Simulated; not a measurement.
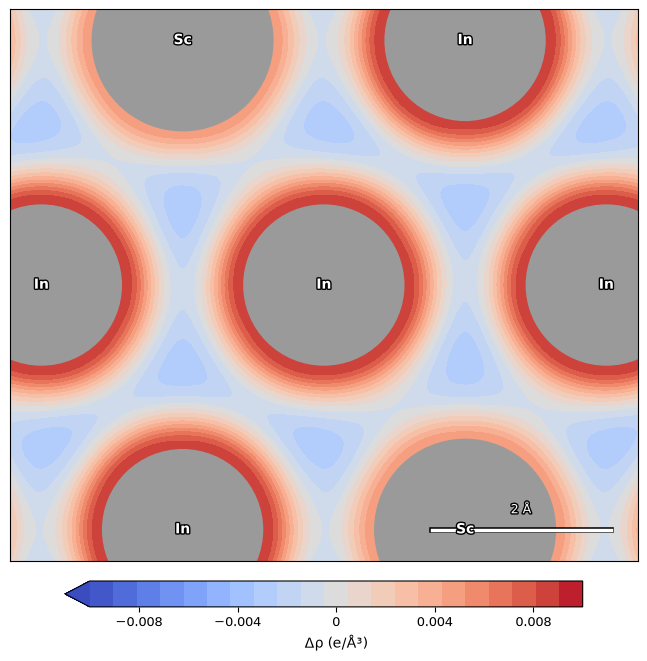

ScIn₃: difference of two self-consistent densities at the same geometry, ρ(LDA) − ρ(PBE), on the (111) plane of the conventional cell. Grey discs cover the cores, where the PAW densities can't be compared. Cores are masked to 1.0 Å (Sc) and 0.9 Å (In).

Space group Pm-3m.

Both runs: unnamed code, scalar-relativistic, plane waves and PAW, same cutoff, k-points and PAW files (made with PBE).

**What differs between the two levels of theory?**

Against PBE, and outside the masked cores, the largest gain lies at the edge of the masked core of In, and the largest loss, 0.004 e/Å³, lies 1.9 Å from a scandium nucleus and 1.9 Å from an indium one. Bader charges are Sc +1.26 and In −0.42 e with PBE and Sc +1.21 and In −0.40 e with LDA. Among metals such charges hang on how the charge between the atoms is shared out. At this volume the pressure is 3 GPa with PBE and −3 GPa with LDA.

Timing: of two timed runs behind this (inputs of 4 atoms), the shorter took 26 s of wall time and the longer 28 s, on one thread of Arm Neoverse N1. The hosts were shared, and the program was a development build.
